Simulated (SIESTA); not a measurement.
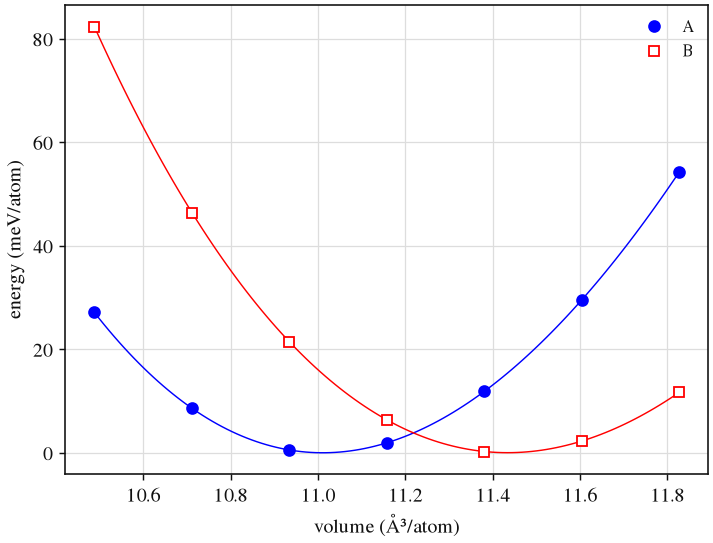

The figure compares two calculations of the energy against volume, each curve from its own zero. The first is for NbC, space group Fm-3m (No. 225).

The cell holds 2 atoms.

Calculation (SIESTA 5.4.2): DFT in numerical atomic orbitals with pseudopotentials, no spin polarisation; energies at scaled volumes of the given cell, shape and fractions fixed, counted from the fit's minimum, third-order Birch-Murnaghan fit. Level: LDA.

- k mesh: 10×10×10
- occupations: Fermi–Dirac
- smearing width: 0.05 eV
- potentials: PseudoDojo 0.4 standard, converted to PSML, two zetas on semicore shells
- program settings: basis DZP, mesh cutoff 800 Ry

In the second, the level changes from LDA to PBE.

> Which of A and B is the second calculation, and what did the change do?

B. The equilibrium volume rises from 11.01 to 11.43 Å³/atom (+3.8 %) and the bulk modulus falls from 323 to 292 GPa (−10 %). As usual, the local density approximation binds more tightly than this gradient-corrected functional.

For both, limits of the calculation: mulliken charges of long orbitals.

V0 and the bulk modulus come from third-order Birch–Murnaghan fits.

Wall-clock times with 2 atoms in the input: PBE single point (7 runs), 81 to 93 s each; LDA single point (7 runs), 1.7 to 1.8 min each; PBE equation of state, 10 min; LDA equation of state, 12 min. They ran on one thread of Arm Neoverse V1 or Arm Neoverse V2. The times give a sense of scale, and aren't a controlled comparison. The hosts were shared with other jobs.
